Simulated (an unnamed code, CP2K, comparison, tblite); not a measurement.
System: CsAuBr₃ (tetragonal distorted perovskite), space group I4/mmm (No. 139).

Computed with the unnamed code: density functional and related methods for the ideal system with static nuclei, beside a published experiment.

- measurement temperature: 298 K

The measurement: single-crystal X-ray diffraction; self-flux grown crystal.

Settings: LDA: 420 eV, k mesh 6×6×6, own relaxed cell; PBE: 420 eV, k mesh 6×6×6, own relaxed cell; PBE+D3(BJ): 420 eV, k mesh 6×6×6, own relaxed cell; PBEsol: 420 eV, k mesh 6×6×6, own relaxed cell; r2SCAN: 500 eV, k mesh 6×6×6, own relaxed cell.

What does the calculation give for the distance Au(b)–Br(h) (4 around Au(b); 3.05 Å in the start structure) by several levels of theory beside the measured value? The cases: LDA; PBE; PBE+D3(BJ); PBEsol; r2SCAN.

The measured value is 3.0591 ± 0.001 Å. Nearest: r2SCAN. From nearest to farthest: r2SCAN 3.023 (−1.2 %); PBE 3.111 (+1.7 %); PBE+D3(BJ) 2.964 (−3.1 %); PBEsol 2.918 (−4.6 %); LDA 2.817 (−7.9 %) (values in Å). The measurement lies within the span of the levels.

| source | bond length (Å) |
| --- | --- |
| LDA | 2.817 |
| PBE | 3.111 |
| PBE+D3(BJ) | 2.964 |
| PBEsol | 2.918 |
| r2SCAN | 3.023 |
| measured | 3.059 |

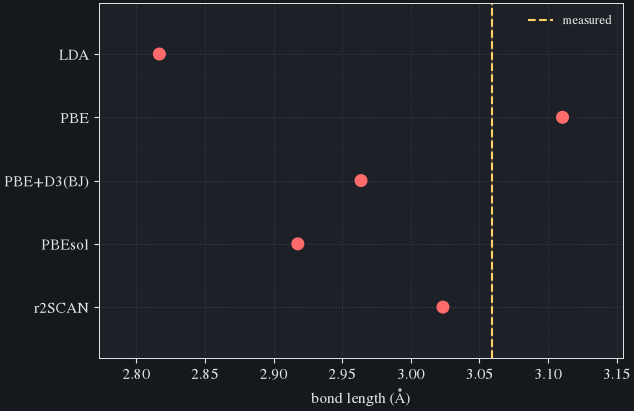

Note: about the measurement and the calculation: same contact: four distant Br(h) neighbours around Au(b), which is Au(I).

Notes kept with the whole set of runs made for this paper; some concern runs or levels that aren't shown here:
- Levels with a program named in square brackets are cheap methods (force fields, semi-empirical and tight-binding models, small bases), run as shipped; force fields were fitted by their makers to measured properties of such substances, so their agreement is no prediction.
- Cells, moduli and phonons were computed without spin-orbit coupling.
- The levels marked 'coarse k mesh' or 'cutoff lowered' are unconverged on purpose, to show what the saving costs.
- A check of the database entry that serves as start cell says: differs from other determinations; not checked by hand. It is no reference to that extent; relaxed levels don't depend on it.

Timing: wall time on Arm Neoverse V1 or Arm Neoverse V2. For example: PBE single point in the unnamed code (7 runs), 1.6 to 4.2 s each on 2 to 4 threads; PBE cell relaxation in the unnamed code (2 runs), 23 to 72 s each on 4 threads; PBEsol cell relaxation in the unnamed code, 73 s on 4 threads; LDA cell relaxation in the unnamed code, 77 s on 4 threads; r2SCAN cell relaxation in the unnamed code, 1.9 min on 4 threads. Each time covers all that its run computed. The hosts were shared, and the unnamed code was a development build.
